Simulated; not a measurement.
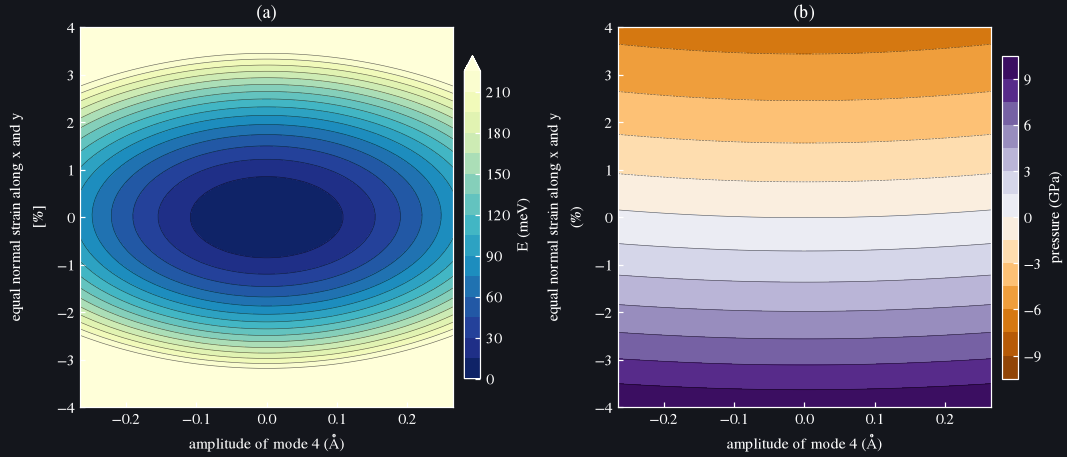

Te2W (P-3m1, No. 164; 6 atoms in the cell). The energy is mapped over a normal mode and a strain (zone-centre modes of the 6-atom cell of this scan) (x along [1 0 0], y along [1 2 0], z along [0 0 1] of the conventional cell). First axis: amplitude of mode 4 (28 cm⁻¹), largest displacement in the unstrained cell. Second axis: equal normal strain along x and y. Nothing is relaxed (the pattern is fixed in fractional coordinates). The grid has 7 × 7 points; 28 points were computed and 21 follow by symmetry. Points are written as (first, second). All energies are given in meV per cell relative to the lowest grid point. The calculation used DFT PBE+D3(BJ), scalar-relativistic, plane waves, PAW. Settings: cutoff 420 eV, k-mesh 9×9×2 in the order of the run's cell vectors, gaussian smearing 0.05 eV, no spin polarisation.

Panel (a) is the energy; panel (b) is the computed pressure, in GPa.

In the figure: filled contours, one colour for all values above the top of the scale. Between grid points the surface is interpolated.

How does the pressure vary over the map, and what is it at the lowest grid point?

Answer. It runs from −6.8 GPa at (0.000 Å, 4.00 %) to 10.5 GPa at (−0.265 Å, −4.00 %). At the lowest grid point, (0.000 Å, 0.00 %), it is 0.0 GPa.

PAW datasets: the set soft_1.

Time and hardware: the run behind this (6 atoms in its input) needed 14 min on 2 threads of Arm Neoverse N1. Launch command: `dft run input.yaml --threads 2 --pin off --max-ram 4096MiB --backend cpu --events-out ev --progress --plain --runs-dir out`. The host was shared with other jobs. The program was a development build.
